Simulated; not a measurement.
**Band-structure calculation, with input and output: Cu$_{3}$N (part 1 of 2)**

- system: Cu$_{3}$N (Pm-3m, 4 atoms in the cell)
- method: DFT, PBE0, plane waves, PAW, no spin polarisation

The structure derives from an entry of the Crystallography Open Database. The geometry comes from this level: r2SCAN.

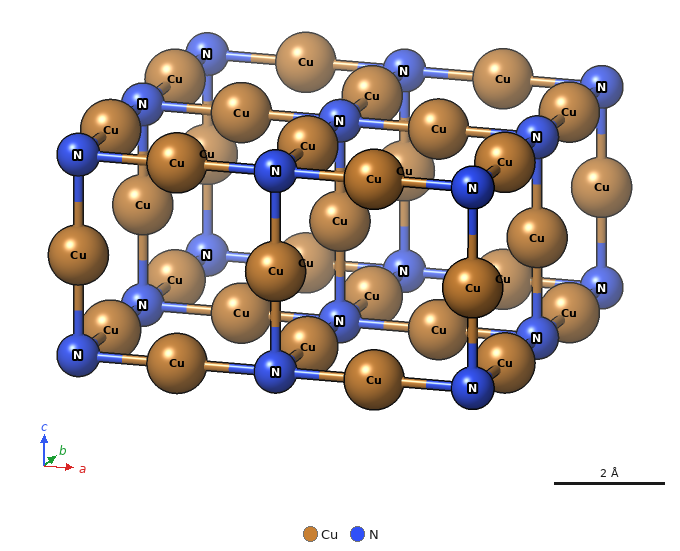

*The input geometry (ball-and-stick view of the cell of the calculation, repeated 2 × 2 × 1, seen slightly off an axis).*

**Input file**
```yaml
crystal:
  lattice:
    - [3.789370093, 0.0, 0.0]
    - [0.0, 3.789370093, 0.0]
    - [0.0, 0.0, 3.789370093]
  atoms:
    - { symbol: Cu, position: [0.5, 0.0, 0.0] }
    - { symbol: Cu, position: [0.0, 0.5, 0.0] }
    - { symbol: Cu, position: [0.0, 0.0, 0.5] }
    - { symbol: "N", position: [0.0, 0.0, 0.0] }
kpoints:
  mp_grid: { grid: [4, 4, 4] }
  band_path:
    path:
      - [0.0, 0.0, 0.0]
      - [0.0, 0.5, 0.0]
      - [0.5, 0.5, 0.0]
      - [0.5, 0.5, 0.5]
      - [0.0, 0.5, 0.5]
      - [0.5, 0.5, 0.3]
    npoints: 1
hamiltonian:
  xc: pbe0
scf:
  occupations: { method: fixed }
  n_extra_bands: 5
output:
  forces: true
  stress: true
  eigenvalues: true
  write_density: true
  write_potential: true
  elf: true
  volumetric_format: npy
```

Hardware: 2 threads of an x86-64 CPU, shared host.

Run as:
```bash
dft run input.yaml --threads 2 --pin off --max-ram 2211MiB --backend cpu --events-out ev --progress --plain --runs-dir out
```

**The program's output**
```
Warning: output.stress: scf.convergence.dr2_threshold = 1e-7 eV (the SCF's general default) is looser than the 4e-10 eV advised for a printed stress (1e-10 eV for each atom of the cell: 4). What an SCF threshold leaves in a stress goes as its square root, and in the free energy as the threshold itself, and one threshold admits the most on a small cell: of the crystals measured, under no hybrid functional and no lock of the moments, on runs that ended without the residual-converged pass, on stresses that held no estimate of that error, the worst erred by over 100 MPa in a component at 1e-7 eV an atom and by under 5 at 1e-10. Set scf.convergence.dr2_threshold to 4e-10 eV or tighter. The threshold is an SCF's pass mark: one that does not reach it within its budget of iterations ends unconverged, or closes short of it on a stop that the run arms, and scf.convergence.dr2_threshold's page says what that costs each kind of run
Warning: output.stress: scf.exx.energy_threshold = 1e-6 eV is looser than the 4e-8 eV advised for a stress under a hybrid functional (1e-8 eV for each atom of the cell: 4). Every SCF of the exchange loop can meet its threshold on dr2 while the loop round them stops early: no threshold on dr2 bounds what that leaves in the stress. Set scf.exx.energy_threshold to 4e-8 eV or tighter. The threshold is the loop's pass mark: a loop that does not reach it within its budget of cycles ends unconverged, and scf.exx.energy_threshold's page has the law
scf.n_extra_bands = 5 over 31 filled bands (N_el = 62.0): the run solves 36 bands
Engine: dft, x86_64-unknown-linux-gnu
Pseudopotentials: kind: paw
Pseudopotential: Cu, paw, valence charge 19, recommended cutoff 420 eV (normal), Cu.paw
Pseudopotential: N, paw, valence charge 5, recommended cutoff 420 eV (normal), N.paw
Functional definition: PBE0
  parameter a = 0.25
  parameter kappa = 0.804
  parameter beta = 0.06672455060314922
  exchange = (1 - a)*pbe_x(kappa = kappa, mu = beta*pi^2/3) + a*exact_x
  correlation = pbe_c(beta = beta)
davidson cushion auto → on  (no smearing: the cushion is to keep the highest requested band from converging to the state above it; pin scf.eigensolver.cushion to override)
Crystal: 4 atoms, lattice volume = 54.413 Å³
Basis set: ecut = 420 eV, 1045 PW (Γ), exchange–correlation on 54×54×54 points (8 copies of the dense FFT grid, shifted against one another)
Bands: 36, of which v1, the nominal top of the filled ones, is band 31 counted from 1 (30 counted from 0)
Symmetry: 48 space group operations
Space group: Pm-3m (ITA 221), of the structure as read, at distance tolerance 3.8e-5 Å
k-points: 10 of 64
Non-local potential: Cu, projectors of the file, l = 0: 3, l = 1: 2, l = 2: 3, l = 3: 1
Non-local potential: N, projectors of the file, l = 0: 2, l = 1: 2, l = 2: 1
PAW form: soft (Blöchl's): semilocal exchange-correlation on the pseudo side does not see the compensation charge
PAW frozen core: Cu, regenerated for the run's functional, and the local potential with it (the file was generated under x = pbe(κ = 0.804, μ = 0.2195149727645171), c = pbe(β = 0.06672455060314922))
PAW frozen core: N, regenerated for the run's functional, and the local potential with it (the file was generated under x = pbe(κ = 0.804, μ = 0.2195149727645171), c = pbe(β = 0.06672455060314922))
PAW one-centre angular grid: Cu, 590 points (default); XC on 64 Gauss nodes
PAW one-centre angular grid: N, 110 points (default); XC on 64 Gauss nodes
Initial density: superposition of atomic densities (neutral atoms: chi_scale 0, normalization atom), corrected by the library's trained network
Initial wavefunctions: pseudopotential atomic-orbital guess
Functional: x = pbe(κ = 0.804, μ = 0.2195149727645171), c = pbe(β = 0.06672455060314922), warm-up for x = 0.75 pbe(κ = 0.804, μ = 0.2195149727645171) + 0.25 exact, c = pbe(β = 0.06672455060314922)
SCF iter   1: F=—  HF=-20258.257166 eV  |F-HF|=—  |Δ(HF+E_count)|=         —  Δρ=5.13e-3  dr2=1.01e-2  ethr=1.77e-3  ⟨swp⟩=7.9  Hψ=1630  notcnv=0
preconditioner: auto → none  [insulator: Δε(μ)=0.134 eV  Ē_g=8.572 eV  n_scr=18 (ndim 8)  ℏωp=31.0 eV  f_vac=0.117]
SCF iter   2: F=—  HF=-20258.259467 eV  |F-HF|=—  |Δ(HF+E_count)|=   2.30e-3  Δρ=5.96e-3  dr2=1.06e-2  ethr=1.63e-5  ⟨swp⟩=4.1  Hψ=1169  notcnv=0  defer=1
SCF iter   3: F=—  HF=-20258.256738 eV  |F-HF|=—  |Δ(HF+E_count)|=   2.73e-3  Δρ=1.71e-3  dr2=1.05e-3  ethr=1.63e-5  ⟨swp⟩=3.0  Hψ=952  notcnv=0
SCF iter   4: F=—  HF=-20258.256685 eV  |F-HF|=—  |Δ(HF+E_count)|=   5.24e-5  Δρ=7.09e-4  dr2=2.79e-4  ethr=1.69e-6  ⟨swp⟩=3.0  Hψ=878  notcnv=0
iter 5 solved again at ethr=7.29e-9 eV; its pass at ethr=4.50e-7 eV (dr2=4.52e-6 eV) is discarded
SCF iter   5: F=—  HF=-20258.256639 eV  |F-HF|=—  |Δ(HF+E_count)|=   4.60e-5  Δρ=1.31e-4  dr2=5.82e-6  ethr=7.29e-9  ⟨swp⟩=3.9  Hψ=1897  notcnv=0
eigensolver tolerance schedule calibrated: the retry pair's looser diagonalisation under-reported the residual by θ = 0.22 (0.12/decade); ethr = c·dr2/N_el runs at the constant in force after the calibration composes with the one it found (an armed cap, an earlier calibration), c = 6.5e-2
SCF iter   6: F=—  HF=-20258.256641 eV  |F-HF|=—  |Δ(HF+E_count)|=   2.06e-6  Δρ=6.91e-5  dr2=7.60e-7  ethr=6.06e-9  ⟨swp⟩=3.0  Hψ=1034  notcnv=0
SCF iter   7: F=-20258.256641 eV  HF=-20258.256641 eV  |F-HF|=6.30e-8  |Δ(HF+E_count)|=   5.65e-7  Δρ=2.57e-5  dr2=1.60e-7  ethr=7.92e-10  ⟨swp⟩=4.0  Hψ=1191  notcnv=0
SCF 1 stopped early in 7 iterations: F = -20258.256641 eV  dr2 = 1.60e-7
  greatest PAW one-centre occupation: 1.000 electrons in one spin orbital (limit 2), on the Cu atom at site 0 (counted from 0), in its partial waves of l = 0
Initial density: handed on by an earlier stage of this run
Initial wavefunctions: those handed on with the density
Functional: x = 0.75 pbe(κ = 0.804, μ = 0.2195149727645171) + 0.25 exact, c = pbe(β = 0.06672455060314922)
Frozen-core exchange: fock
SCF iter   1: F=—  HF=-20256.074659 eV  |F-HF|=—  |Δ(HF+E_count)|=         —  Δρ=5.14e-2  dr2=1.02e0  ethr=2.58e-9  ⟨swp⟩=8.9  Hψ=2642  notcnv=0
preconditioner: auto → none  [insulator: Δε(μ)=1.924 eV  Ē_g=11.832 eV  n_scr=18 (ndim 8)  ℏωp=31.0 eV  f_vac=0.120]
SCF iter   2: F=—  HF=-20256.065559 eV  |F-HF|=—  |Δ(HF+E_count)|=   9.10e-3  Δρ=4.20e-2  dr2=6.30e-1  ethr=2.58e-9  ⟨swp⟩=7.5  Hψ=2302  notcnv=0
SCF iter   3: F=—  HF=-20255.862792 eV  |F-HF|=—  |Δ(HF+E_count)|=   2.03e-1  Δρ=7.81e-3  dr2=3.40e-2  ethr=2.58e-9  ⟨swp⟩=7.1  Hψ=2181  notcnv=0
SCF iter   4: F=—  HF=-20255.907482 eV  |F-HF|=—  |Δ(HF+E_count)|=   4.47e-2  Δρ=7.13e-3  dr2=2.30e-2  ethr=2.58e-9  ⟨swp⟩=6.3  Hψ=1900  notcnv=0
SCF iter   5: F=—  HF=-20255.902730 eV  |F-HF|=—  |Δ(HF+E_count)|=   4.75e-3  Δρ=8.88e-4  dr2=6.33e-4  ethr=2.58e-9  ⟨swp⟩=5.2  Hψ=1759  notcnv=0
SCF iter   6: F=—  HF=-20255.903509 eV  |F-HF|=—  |Δ(HF+E_count)|=   7.79e-4  Δρ=5.74e-4  dr2=1.19e-4  ethr=2.58e-9  ⟨swp⟩=4.9  Hψ=1537  notcnv=0
SCF iter   7: F=-20255.903478 eV  HF=-20255.903479 eV  |F-HF|=1.38e-6  |Δ(HF+E_count)|=   2.98e-5  Δρ=1.59e-4  dr2=2.87e-5  ethr=2.58e-9  ⟨swp⟩=4.0  Hψ=1384  notcnv=0
SCF 2 stopped early in 7 iterations: F = -20255.903478 eV  dr2 = 2.87e-5
  greatest PAW one-centre occupation: 1.000 electrons in one spin orbital (limit 2), on the Cu atom at site 1 (counted from 0), in its partial waves of l = 0
hybrid outer 1: dexx = +5.445e-2 eV, tail = 3.91e-4 eV
Frozen-core exchange: fock
SCF iter   1: F=—  HF=-20255.904707 eV  |F-HF|=—  |Δ(HF+E_count)|=         —  Δρ=2.59e-4  dr2=5.49e-5  ethr=3.15e-6  ⟨swp⟩=3.0  Hψ=831  notcnv=0
preconditioner: auto → none  [insulator: Δε(μ)=1.539 eV  Ē_g=11.444 eV  n_scr=18 (ndim 8)  ℏωp=31.0 eV  f_vac=0.143]
SCF iter   2: F=—  HF=-20255.904700 eV  |F-HF|=—  |Δ(HF+E_count)|=   6.78e-6  Δρ=2.58e-5  dr2=1.57e-6  ethr=4.06e-8  ⟨swp⟩=4.0  Hψ=1151  notcnv=0
SCF iter   3: F=—  HF=-20255.904706 eV  |F-HF|=—  |Δ(HF+E_count)|=   5.70e-6  Δρ=2.66e-5  dr2=5.97e-7  ethr=1.89e-10  ⟨swp⟩=4.2  Hψ=1325  notcnv=0
SCF iter   4: F=—  HF=-20255.904705 eV  |F-HF|=—  |Δ(HF+E_count)|=   1.47e-7  Δρ=5.31e-6  dr2=5.60e-8  ethr=1.89e-10  ⟨swp⟩=3.5  Hψ=932  notcnv=0
SCF iter   5: F=—  HF=-20255.904706 eV  |F-HF|=—  |Δ(HF+E_count)|=   2.26e-7  Δρ=8.59e-6  dr2=2.89e-8  ethr=8.17e-12  ⟨swp⟩=4.2  Hψ=1226  notcnv=0  defer=1
SCF iter   6: F=-20255.904706 eV  HF=-20255.904706 eV  |F-HF|=6.55e-11  |Δ(HF+E_count)|=   6.97e-9  Δρ=4.54e-7  dr2=3.09e-9  ethr=8.17e-12  ⟨swp⟩=3.8  Hψ=1104  notcnv=0
SCF 3 converged in 6 iterations: F = -20255.904706 eV  dr2 = 3.09e-9
  Residual-converged pass: ⟨swp⟩=2.0  Hψ=683  notcnv=0  max |occ|·‖R‖ = 2.4e-6 eV (tolerance 2.4e-6 eV)  dr2=3.09e-9  dr2_onsite=1.74e-11  max |Δocc| = 0.0e0
hybrid outer 2: dexx = +8.225e-6 eV, tail = 2.83e-7 eV, Δε = 8.24e-3 eV (about 3.47e-4 eV left of the loop's levels)
Frozen-core exchange: fock
SCF iter   1: F=—  HF=-20255.904707 eV  |F-HF|=—  |Δ(HF+E_count)|=         —  Δρ=7.74e-6  dr2=3.33e-8  ethr=2.28e-9  ⟨swp⟩=3.0  Hψ=821  notcnv=0
SCF iter   2: F=-20255.904707 eV  HF=-20255.904707 eV  |F-HF|=3.27e-11  |Δ(HF+E_count)|=   4.33e-9  Δρ=6.64e-7  dr2=1.19e-9  ethr=2.43e-11  ⟨swp⟩=3.6  Hψ=1083  notcnv=0
SCF 4 converged in 2 iterations: F = -20255.904707 eV  dr2 = 1.19e-9
  Residual-converged pass: ⟨swp⟩=3.0  Hψ=776  notcnv=0  max |occ|·‖R‖ = 2.4e-6 eV (tolerance 2.4e-6 eV)  dr2=1.19e-9  dr2_onsite=1.61e-10  max |Δocc| = 0.0e0
  greatest PAW one-centre occupation: 1.000 electrons in one spin orbital (limit 2), on the Cu atom at site 2 (counted from 0), in its partial waves of l = 0
```

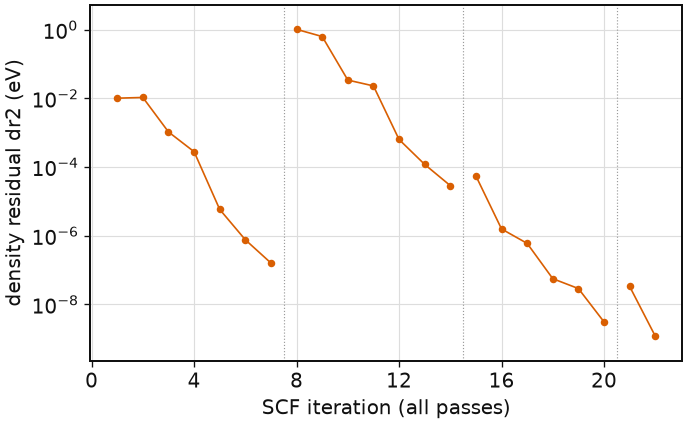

*Convergence of the self-consistent field: density residual dr2 against the SCF iteration. The run starts with a semilocal functional; after that each stretch between dotted lines is one SCF of the hybrid functional between two exact rebuilds of the exchange operator by the outer loop. Early passes are stopped at a loose threshold.*

The passes take 7, 7, 6 and 2 iterations.

```
hybrid outer 3: dexx = +5.174e-9 eV, tail = 2.88e-9 eV, Δε = 2.91e-4 eV (about 4.88e-5 eV left of the loop's levels), ΔF = 3.22e-29 eV/Å (tail 1.78e-29)
NSCF: frozen V_eff on 6 k-points
hybrid SCF converged: 3 outer / 15 inner (+7 warm-up), last move |dexx| = 5.17e-9 eV, tail = 2.88e-9 eV
Stability not checked: this state was not tested for a lower state beside it, because the functional holds exact exchange (a hybrid, or Hartree-Fock), whose exchange loop this test does not read (fock_operator; see scf.lower_state_search)
Free energy (F): -20255.904707 eV
Frozen-core exchange: fock
Harris-Foulkes:  -20255.904707 eV  (|F-HF|=3.27e-11)
Internal energy: -20255.904707 eV  (E = F + TS)
E sigma→0 (E₀):  -20255.904707 eV
Fermi energy:    10.307670 eV
--- Per-component energies (eV) ---
  E_band       = -1575.661830
  E_kinetic    = 1032.210761
  E_local      = -15433.897004  (includes V_loc(G=0)·N_el)
  E_nonlocal   = 1254.681014
  E_hartree    = 6835.991449
  E_xc         = -250.368573
  E_vxc        = -321.857087  (∫ρ·V_xc dr)
  E_exx        = -366.582407  (= α·E_x^exact, valence–valence)
  E_paw        = -4852.908726  (= ΣΔE_a)
  E_vpaw       = -1045.618203  (= ΣTr[D̂ρ^β])
  E_aug_tail   = 0.000790  (compensation charges beyond the density's cutoff)
  E_ewald      = -8474.305476
  E_core_change = -0.726536  (= ΣΔE_core)
  E_smearing   = -0.000000  (= −TS)
  E_closure    = 0.000002  (closes the sum)
  Σ components = -20255.904707   (vs F -20255.904707, Δ=0.00e0)
--- Forces (eV/Å), atoms counted from 1 ---
  atom   1  Cu     0.00000000    -0.00000000     0.00000000
  atom   2  Cu     0.00000000     0.00000000    -0.00000000
  atom   3  Cu     0.00000000    -0.00000000     0.00000000
  atom   4  N      0.00000000     0.00000000    -0.00000000
  max |Σ_I F_I| component: 2.00e-29 eV/Å
--- Stress (GPa, compression-positive) ---
        3.256592      -0.000000       0.000000
       -0.000000       3.256592       0.000000
        0.000000      -0.000000       3.256592
  P = ⅓ Tr σ = 3.2566 GPa (32.566 kbar)
--- Band table (eV; the first three rows and the last of 10) ---
  k-point 0: bands = ["-107.6949", "-107.6865", "-107.6865", "-63.6412", "-63.6412", "-63.6412", "-63.4069", "-63.4069", "-63.4069", "-63.4038", "-63.4038", "-63.4038", "-8.0702", "4.4584", "5.3258", "5.3258", "5.3258", "5.3561", "5.3561", "5.3561", "5.8502", "5.8502", "6.9658", "6.9658", "6.9658", "7.4282", "7.4282", "7.5289", "7.5289", "7.5289", "7.6418", "13.3998", "18.0111", "18.0111", "19.1828", "19.1828"]
  k-point 1: bands = ["-107.6938", "-107.6876", "-107.6866", "-63.6406", "-63.6406", "-63.6396", "-63.4080", "-63.4068", "-63.4068", "-63.4046", "-63.4046", "-63.4040", "-7.8452", "3.4961", "4.5401", "4.5401", "5.0555", "5.3841", "5.9145", "5.9145", "5.9194", "6.1080", "6.9044", "6.9795", "6.9795", "7.4290", "7.4842", "7.5291", "7.7630", "7.9386", "7.9386", "13.9668", "16.2338", "18.4304", "19.4302", "19.4302"]
```

Run time: the PBE0 single point behind this (4 atoms in its input) took 45 s of wall time on 2 threads (processor not recorded). The program was a development build.
